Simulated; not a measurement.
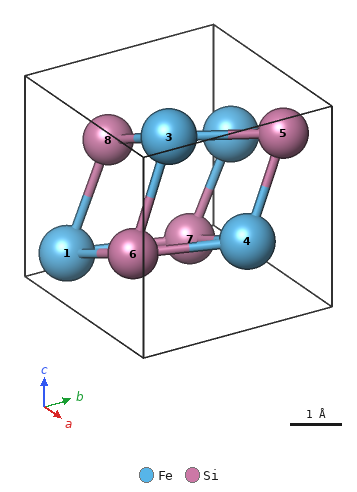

Figure 1. The structure as given in the input (ball-and-stick view of the cell of the calculation, seen at an oblique angle; atoms are numbered from 1 in the order of the input). Near neighbours in the crystal (not all of them lie inside the picture): Fe has 7 Si at 2.25 to 2.47 Å; Si has 7 Fe at 2.25 to 2.47 Å.

Run report: FeSi, single-point calculation (part 1 of 2)

FeSi (P2₁3, 8 atoms in the cell), computed with DFT, HSE06, plane waves, PAW, no spin polarisation (unnamed code).

The structure derives from an entry of the Crystallography Open Database. The geometry comes from this level: r2SCAN. Figures and captions count atoms from 1; the log counts them from 0 in places.

### The program's output
```
Warning: output.stress: scf.convergence.dr2_threshold = 1e-7 eV (the SCF's general default) is looser than the 8e-10 eV advised for a printed stress (1e-10 eV for each atom of the cell: 8). What an SCF threshold leaves in a stress goes as its square root, and in the free energy as the threshold itself, and one threshold admits the most on a small cell: of the crystals measured, under no hybrid functional and no lock of the moments, on runs that ended without the residual-converged pass, on stresses that held no estimate of that error, the worst erred by over 100 MPa in a component at 1e-7 eV an atom and by under 5 at 1e-10. Set scf.convergence.dr2_threshold to 8e-10 eV or tighter. The threshold is an SCF's pass mark: one that does not reach it within its budget of iterations ends unconverged, or closes short of it on a stop that the run arms, and scf.convergence.dr2_threshold's page says what that costs each kind of run
Warning: output.stress: scf.exx.energy_threshold = 1e-6 eV is looser than the 8e-8 eV advised for a stress under a hybrid functional (1e-8 eV for each atom of the cell: 8). Every SCF of the exchange loop can meet its threshold on dr2 while the loop round them stops early: no threshold on dr2 bounds what that leaves in the stress. Set scf.exx.energy_threshold to 8e-8 eV or tighter. The threshold is the loop's pass mark: a loop that does not reach it within its budget of cycles ends unconverged, and scf.exx.energy_threshold's page has the law
scf.n_extra_bands = 6 over 40 filled bands (N_el = 80.0): the run solves 46 bands
Engine: dft, aarch64-unknown-linux-gnu
Pseudopotentials: kind: paw
Pseudopotential: Fe, paw, valence charge 16, recommended cutoff 420 eV (normal), Fe.paw
Pseudopotential: Si, paw, valence charge 4, recommended cutoff 420 eV (normal), Si.paw
Functional definition: HSE06
  parameter a = 0.25
  parameter omega = 0.11/bohr
  exchange = pbe_x - a*pbe_x_sr(omega) + a*exact_x_sr(omega)
  correlation = pbe_c
davidson cushion auto → on  (no smearing: the cushion is to keep the highest requested band from converging to the state above it; pin scf.eigensolver.cushion to override)
Crystal: 8 atoms, lattice volume = 85.361 Å³
Basis set: ecut = 420 eV, 1743 PW (Γ), exchange–correlation on 60×60×60 points (8 copies of the dense FFT grid, shifted against one another)
Bands: 46, of which v1, the nominal top of the filled ones, is band 40 counted from 1 (39 counted from 0)
Symmetry: 12 space group operations
Space group: P213 (ITA 198), of the structure as read, at distance tolerance 4.4e-5 Å
k-points: 11 of 64 (time reversal used)
Non-local potential: Fe, projectors of the file, l = 0: 3, l = 1: 2, l = 2: 3, l = 3: 1
Non-local potential: Si, projectors of the file, l = 0: 2, l = 1: 2, l = 2: 2
PAW form: soft (Blöchl's): semilocal exchange-correlation on the pseudo side does not see the compensation charge
PAW frozen core: Fe, regenerated for the run's functional, and the local potential with it (the file was generated under x = pbe(κ = 0.804, μ = 0.2195149727645171), c = pbe(β = 0.06672455060314922))
PAW frozen core: Si, regenerated for the run's functional, and the local potential with it (the file was generated under x = pbe(κ = 0.804, μ = 0.2195149727645171), c = pbe(β = 0.06672455060314922))
PAW one-centre angular grid: Fe, 590 points (default); XC on 64 Gauss nodes
PAW one-centre angular grid: Si, 110 points (default); XC on 64 Gauss nodes
Initial density: superposition of atomic densities (neutral atoms: chi_scale 0, normalization atom), corrected by the library's trained network
Initial wavefunctions: pseudopotential atomic-orbital guess
Functional: x = pbe(κ = 0.804, μ = 0.2195149727645171), c = pbe(β = 0.06672455060314922), warm-up for x = pbe(κ = 0.804, μ = 0.2195149727645171) + 0.25 (exact − pbe) at short range (hse, ω = 0.20786987370883472 Å⁻¹), c = pbe(β = 0.06672455060314922); HSE06 as pw.x's `hse` composes it (authors' and Libxc's form: `xc: wpbeh`)
SCF iter   1: F=—  HF=-20469.220050 eV  |F-HF|=—  |Δ(HF+E_count)|=         —  Δρ=1.33e-2  dr2=4.23e-2  ethr=1.77e-3  ⟨swp⟩=6.0  Hψ=2511  notcnv=0
preconditioner: auto → none  [insulator: Δε(μ)=0.204 eV  Ē_g=5.446 eV  n_scr=26 (ndim 8)  ℏωp=27.8 eV  f_vac=0.000]
SCF iter   2: F=—  HF=-20469.208174 eV  |F-HF|=—  |Δ(HF+E_count)|=   1.19e-2  Δρ=5.45e-3  dr2=1.55e-2  ethr=5.29e-5  ⟨swp⟩=4.2  Hψ=1473  notcnv=0
SCF iter   3: F=—  HF=-20469.218907 eV  |F-HF|=—  |Δ(HF+E_count)|=   1.07e-2  Δρ=1.13e-2  dr2=9.32e-2  ethr=1.94e-5  ⟨swp⟩=4.0  Hψ=1743  notcnv=0  recentre
iter 4 solved again at ethr=3.24e-7 eV; its pass at ethr=1.94e-5 eV (dr2=2.59e-4 eV) is discarded
SCF iter   4: F=—  HF=-20469.206100 eV  |F-HF|=—  |Δ(HF+E_count)|=   1.28e-2  Δρ=1.04e-3  dr2=2.76e-4  ethr=3.24e-7  ⟨swp⟩=3.5  Hψ=2945  notcnv=0
SCF iter   5: F=—  HF=-20469.206118 eV  |F-HF|=—  |Δ(HF+E_count)|=   1.85e-5  Δρ=2.54e-4  dr2=4.01e-5  ethr=3.24e-7  ⟨swp⟩=3.0  Hψ=1171  notcnv=0
SCF iter   6: F=-20469.206114 eV  HF=-20469.206114 eV  |F-HF|=5.65e-7  |Δ(HF+E_count)|=   4.22e-6  Δρ=3.94e-5  dr2=1.03e-6  ethr=5.02e-8  ⟨swp⟩=3.0  Hψ=1294  notcnv=0
SCF 1 stopped early in 6 iterations: F = -20469.206114 eV  dr2 = 1.03e-6
  greatest PAW one-centre occupation: 1.000 electrons in one spin orbital (limit 2), on the Fe atom at site 2 (counted from 0), in its partial waves of l = 0
Initial density: handed on by an earlier stage of this run
Initial wavefunctions: those handed on with the density
Functional: x = pbe(κ = 0.804, μ = 0.2195149727645171) + 0.25 (exact − pbe) at short range (hse, ω = 0.20786987370883472 Å⁻¹), c = pbe(β = 0.06672455060314922); HSE06 as pw.x's `hse` composes it (authors' and Libxc's form: `xc: wpbeh`)
Exchange kernel: α = 0.2500, screened, ω = 0.2079 Å⁻¹, Wigner–Seitz truncation, v(0) = 1041.3816 eV·Å³, q-mesh 4×4×4, nearest image of the exchange supercell L = 17.61 Å, pair-density grid 24×24×24, without the augmentation charges, whose exchange is taken in its separable form by FFT convolution over the k-point mesh (sized by the pseudopotential files, 30×30×30 at the most), smooth part of the exact exchange by density-matrix convolution
Frozen-core exchange: fock
SCF iter   1: F=—  HF=-20461.200200 eV  |F-HF|=—  |Δ(HF+E_count)|=         —  Δρ=1.88e-2  dr2=1.26e-1  ethr=1.29e-8  ⟨swp⟩=9.1  Hψ=4026  notcnv=0
preconditioner: auto → none  [insulator: Δε(μ)=1.035 eV  Ē_g=6.803 eV  n_scr=26 (ndim 8)  ℏωp=27.8 eV  f_vac=0.000]
SCF iter   2: F=—  HF=-20461.128914 eV  |F-HF|=—  |Δ(HF+E_count)|=   7.13e-2  Δρ=8.21e-3  dr2=7.37e-2  ethr=1.29e-8  ⟨swp⟩=7.1  Hψ=3074  notcnv=0
SCF iter   3: F=—  HF=-20461.416013 eV  |F-HF|=—  |Δ(HF+E_count)|=   2.87e-1  Δρ=1.22e-2  dr2=7.64e-2  ethr=1.29e-8  ⟨swp⟩=7.6  Hψ=3319  notcnv=0
SCF iter   4: F=—  HF=-20461.427122 eV  |F-HF|=—  |Δ(HF+E_count)|=   1.11e-2  Δρ=1.48e-2  dr2=1.66e-1  ethr=1.29e-8  ⟨swp⟩=7.4  Hψ=3256  notcnv=0
SCF iter   5: F=—  HF=-20461.401910 eV  |F-HF|=—  |Δ(HF+E_count)|=   2.52e-2  Δρ=5.02e-3  dr2=2.51e-2  ethr=1.29e-8  ⟨swp⟩=7.1  Hψ=2940  notcnv=0
SCF iter   6: F=—  HF=-20461.399044 eV  |F-HF|=—  |Δ(HF+E_count)|=   2.87e-3  Δρ=1.39e-3  dr2=1.13e-2  ethr=1.29e-8  ⟨swp⟩=6.5  Hψ=2629  notcnv=0
SCF iter   7: F=—  HF=-20461.444632 eV  |F-HF|=—  |Δ(HF+E_count)|=   4.56e-2  Δρ=2.76e-3  dr2=2.80e-3  ethr=1.29e-8  ⟨swp⟩=7.3  Hψ=2951  notcnv=0
SCF iter   8: F=—  HF=-20461.453963 eV  |F-HF|=—  |Δ(HF+E_count)|=   9.33e-3  Δρ=1.77e-3  dr2=9.24e-4  ethr=1.29e-8  ⟨swp⟩=6.9  Hψ=2629  notcnv=0
SCF iter   9: F=-20461.456222 eV  HF=-20461.456246 eV  |F-HF|=2.35e-5  |Δ(HF+E_count)|=   2.28e-3  Δρ=3.37e-4  dr2=4.80e-5  ethr=1.29e-8  ⟨swp⟩=6.5  Hψ=2571  notcnv=0
SCF 2 stopped early in 9 iterations: F = -20461.456222 eV  dr2 = 4.80e-5
  Residual-converged pass: ⟨swp⟩=4.0  Hψ=1610  notcnv=0  max |occ|·‖R‖ = 6.4e-6 eV (tolerance 6.7e-6 eV)  dr2=4.81e-5  dr2_onsite=2.12e-5  max |Δocc| = 0.0e0
  greatest PAW one-centre occupation: 1.001 electrons in one spin orbital (limit 2), on the Fe atom at site 3 (counted from 0), in its partial waves of l = 1
hybrid outer 1: dexx = +5.730e-1 eV, tail = 1.31e-3 eV
Exchange kernel: α = 0.2500, screened, ω = 0.2079 Å⁻¹, Wigner–Seitz truncation, v(0) = 1041.3816 eV·Å³, q-mesh 4×4×4, nearest image of the exchange supercell L = 17.61 Å, pair-density grid 24×24×24, without the augmentation charges, whose exchange is taken in its separable form by FFT convolution over the k-point mesh (sized by the pseudopotential files, 30×30×30 at the most), smooth part of the exact exchange by density-matrix convolution
Frozen-core exchange: fock
SCF iter   1: F=—  HF=-20461.456251 eV  |F-HF|=—  |Δ(HF+E_count)|=         —  Δρ=2.18e-4  dr2=2.91e-5  ethr=8.19e-6  ⟨swp⟩=3.0  Hψ=1276  notcnv=0
preconditioner: auto → none  [insulator: Δε(μ)=1.468 eV  Ē_g=6.973 eV  n_scr=26 (ndim 8)  ℏωp=27.8 eV  f_vac=0.000]
SCF iter   2: F=—  HF=-20461.456299 eV  |F-HF|=—  |Δ(HF+E_count)|=   4.82e-5  Δρ=2.91e-4  dr2=5.87e-5  ethr=3.26e-8  ⟨swp⟩=4.5  Hψ=2008  notcnv=0
SCF iter   3: F=—  HF=-20461.456294 eV  |F-HF|=—  |Δ(HF+E_count)|=   5.22e-6  Δρ=6.94e-5  dr2=1.97e-6  ethr=3.26e-8  ⟨swp⟩=3.5  Hψ=1358  notcnv=0
SCF iter   4: F=—  HF=-20461.456297 eV  |F-HF|=—  |Δ(HF+E_count)|=   3.01e-6  Δρ=4.74e-5  dr2=8.14e-7  ethr=1.32e-9  ⟨swp⟩=4.9  Hψ=1751  notcnv=0
SCF iter   5: F=—  HF=-20461.456298 eV  |F-HF|=—  |Δ(HF+E_count)|=   7.53e-7  Δρ=4.23e-5  dr2=1.14e-6  ethr=6.63e-10  ⟨swp⟩=4.9  Hψ=1634  notcnv=0
SCF iter   6: F=—  HF=-20461.456298 eV  |F-HF|=—  |Δ(HF+E_count)|=   4.21e-8  Δρ=1.23e-5  dr2=6.69e-8  ethr=6.63e-10  ⟨swp⟩=4.0  Hψ=1348  notcnv=0  defer=11
SCF iter   7: F=—  HF=-20461.456298 eV  |F-HF|=—  |Δ(HF+E_count)|=   2.47e-8  Δρ=5.25e-6  dr2=1.56e-8  ethr=7.07e-11  ⟨swp⟩=5.0  Hψ=1449  notcnv=0  defer=9
SCF iter   8: F=-20461.456298 eV  HF=-20461.456298 eV  |F-HF|=5.82e-11  |Δ(HF+E_count)|=  7.28e-11  Δρ=5.86e-7  dr2=1.18e-10  ethr=1.84e-11  ⟨swp⟩=4.6  Hψ=1383  notcnv=0  defer=17
SCF 3 converged in 8 iterations: F = -20461.456298 eV  dr2 = 1.18e-10
  Residual-converged pass: ⟨swp⟩=4.0  Hψ=1633  notcnv=0  max |occ|·‖R‖ = 3.6e-7 eV (tolerance 3.6e-7 eV)  dr2=1.12e-10  dr2_onsite=3.91e-11  max |Δocc| = 0.0e0
hybrid outer 2: dexx = +5.940e-5 eV, tail = 1.28e-6 eV, Δε = 6.81e-3 eV (about 4.17e-4 eV left of the loop's levels), ΔF = 1.22e-2 eV/Å (tail 3.29e-3)
Exchange kernel: α = 0.2500, screened, ω = 0.2079 Å⁻¹, Wigner–Seitz truncation, v(0) = 1041.3816 eV·Å³, q-mesh 4×4×4, nearest image of the exchange supercell L = 17.61 Å, pair-density grid 24×24×24, without the augmentation charges, whose exchange is taken in its separable form by FFT convolution over the k-point mesh (sized by the pseudopotential files, 30×30×30 at the most), smooth part of the exact exchange by density-matrix convolution
Frozen-core exchange: fock
SCF iter   1: F=—  HF=-20461.456300 eV  |F-HF|=—  |Δ(HF+E_count)|=         —  Δρ=1.32e-5  dr2=4.70e-8  ethr=8.02e-9  ⟨swp⟩=4.0  Hψ=1181  notcnv=0
preconditioner: auto → none  [insulator: Δε(μ)=1.467 eV  Ē_g=6.972 eV  n_scr=26 (ndim 8)  ℏωp=27.8 eV  f_vac=0.000]
SCF iter   2: F=—  HF=-20461.456300 eV  |F-HF|=—  |Δ(HF+E_count)|=   1.53e-7  Δρ=1.21e-5  dr2=2.31e-8  ethr=2.79e-11  ⟨swp⟩=5.1  Hψ=1938  notcnv=0  defer=4
SCF iter   3: F=—  HF=-20461.456300 eV  |F-HF|=—  |Δ(HF+E_count)|=   2.00e-8  Δρ=4.43e-6  dr2=1.38e-8  ethr=2.27e-11  ⟨swp⟩=5.0  Hψ=1596  notcnv=0  defer=4
SCF iter   4: F=—  HF=-20461.456300 eV  |F-HF|=—  |Δ(HF+E_count)|=   7.13e-9  Δρ=5.89e-6  dr2=2.51e-8  ethr=1.52e-11  ⟨swp⟩=4.5  Hψ=1662  notcnv=0  defer=6
SCF iter   5: F=—  HF=-20461.456300 eV  |F-HF|=—  |Δ(HF+E_count)|=   4.95e-9  Δρ=2.28e-6  dr2=3.63e-9  ethr=1.52e-11  ⟨swp⟩=3.7  Hψ=1184  notcnv=0  defer=7
SCF iter   6: F=-20461.456300 eV  HF=-20461.456300 eV  |F-HF|=1.13e-10  |Δ(HF+E_count)|=  6.40e-10  Δρ=3.52e-7  dr2=8.86e-11  ethr=4.40e-12  ⟨swp⟩=4.0  Hψ=1290  notcnv=0  defer=7
SCF 4 converged in 6 iterations: F = -20461.456300 eV  dr2 = 8.86e-11
  Residual-converged pass: ⟨swp⟩=3.5  Hψ=1514  notcnv=0  max |occ|·‖R‖ = 3.6e-7 eV (tolerance 3.6e-7 eV)  dr2=7.37e-11  dr2_onsite=3.91e-11  max |Δocc| = 0.0e0
```

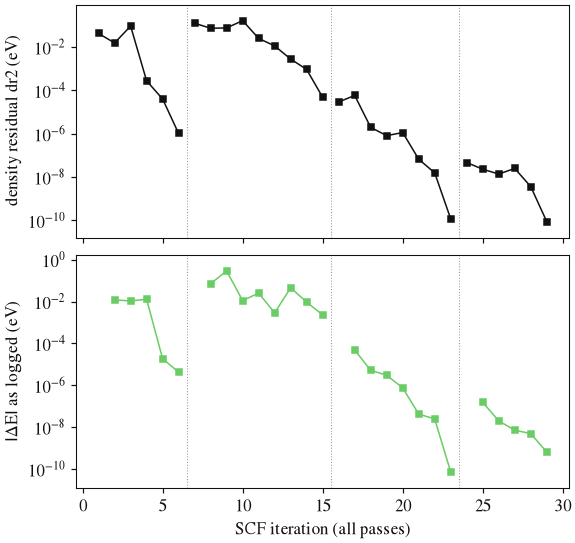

Figure 2. Convergence of the self-consistent field: density residual dr2 and size of the energy change against the SCF iteration. The run starts with a semilocal functional; after that each stretch between dotted lines is one SCF of the hybrid functional between two exact rebuilds of the exchange operator by the outer loop. Early passes are stopped at a loose threshold. The passes take 6, 9, 8 and 6 iterations.

```
hybrid outer 3: dexx = +3.190e-7 eV, tail = 3.05e-9 eV, Δε = 4.02e-4 eV (about 2.23e-5 eV left of the loop's levels), ΔF = 3.09e-4 eV/Å (tail 9.91e-5)
the search or the solves at the SCF's close seem to have found levels that the self-consistency loop had missed (the run counts 1). By its estimate they hold under 1e-12 electrons; where the run keeps them, the occupations were computed again with them
NSCF: frozen V_eff on 8 k-points
hybrid SCF converged: 3 outer / 23 inner (+6 warm-up), last move |dexx| = 3.19e-7 eV, tail = 3.05e-9 eV
Stability not checked: this state was not tested for a lower state beside it, because the functional holds exact exchange (a hybrid, or Hartree-Fock), whose exchange loop this test does not read (fock_operator; see scf.lower_state_search)
Free energy (F): -20461.456300 eV
Frozen-core exchange: fock
Harris-Foulkes:  -20461.456300 eV  (|F-HF|=1.13e-10)
Internal energy: -20461.456300 eV  (E = F + TS)
E sigma→0 (E₀):  -20461.456300 eV
Fermi energy:    16.548395 eV
--- Per-component energies (eV) ---
  E_band       = -952.183118
  E_kinetic    = 1624.935558
  E_local      = -10378.781001  (includes V_loc(G=0)·N_el)
  E_nonlocal   = 949.132518
  E_hartree    = 4539.765617
  E_xc         = -574.573887
  E_vxc        = -657.083665  (∫ρ·V_xc dr)
  E_exx        = -316.998314  (= α·E_x^exact, valence–valence)
  E_paw        = -7328.051250  (= ΣΔE_a)
  E_vpaw       = -935.923680  (= ΣTr[D̂ρ^β])
  E_aug_tail   = 0.003707  (compensation charges beyond the density's cutoff)
  E_ewald      = -8975.837902
  E_core_change = -1.051345  (= ΣΔE_core)
  E_smearing   = -0.000000  (= −TS)
  E_closure    = -0.000002  (closes the sum)
  Σ components = -20461.456300   (vs F -20461.456300, Δ=0.00e0)
```

The HSE06 single point behind this (8 atoms in its input) took 99 s of wall time on 4 threads of Arm Neoverse V1, with a peak memory of 1.4 GiB. Command: `dft run input.yaml --threads 4 --pin off --max-ram 9216MiB --backend cpu --events-out ev --progress --plain --runs-dir out`. The host was shared, and the unnamed code was a development build.
